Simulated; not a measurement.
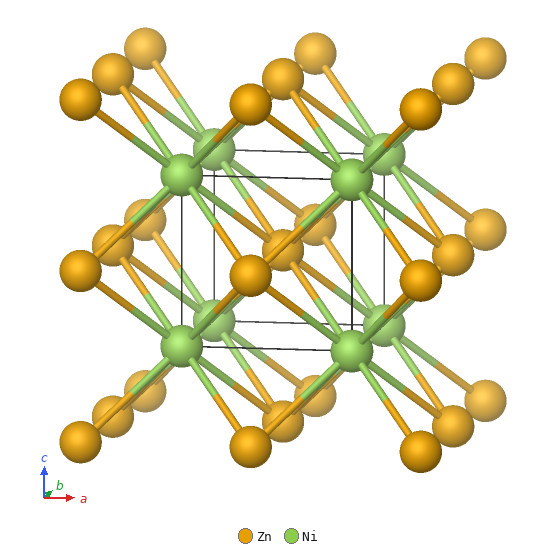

The crystal in a ball-and-stick representation, seen slightly off an axis. The wireframe shows the conventional unit cell. Neighbours across the faces are drawn wherever a bond reaches them.

Cell parameters: a = 2.90 Å, b = 2.90 Å, c = 2.90 Å, α = 90.00°, β = 90.00°, γ = 90.00°.

Treated as bonds: Ni–Zn up to 2.82 Å (cut-off distances).

The composition is ZnNi.

### Space group?

Pm-3m (No. 221), with Zn on 1b and Ni on 1a.

### What structure family is shown?

Caesium chloride (CsCl, B2) type.

### To which atoms is each Ni bonded?

Each Ni has eight Zn in a cubic arrangement at about 2.5 Å.

### What does the coordination shell of Zn look like?

Each Zn has eight Ni in a cubic arrangement at about 2.5 Å.

### How far does the bonding extend?

The bonds build a three-dimensional framework.

The model was built from a structure as deposited in the Crystallography Open Database. It was relaxed with DFT PBE, scalar-relativistic, plane waves, PAW under a constraint or pressure on the cell, so some stress remains.

Run time: the run behind this (2 atoms in its input) took 13 s of wall time on one thread (processor not recorded). The program was a development build.
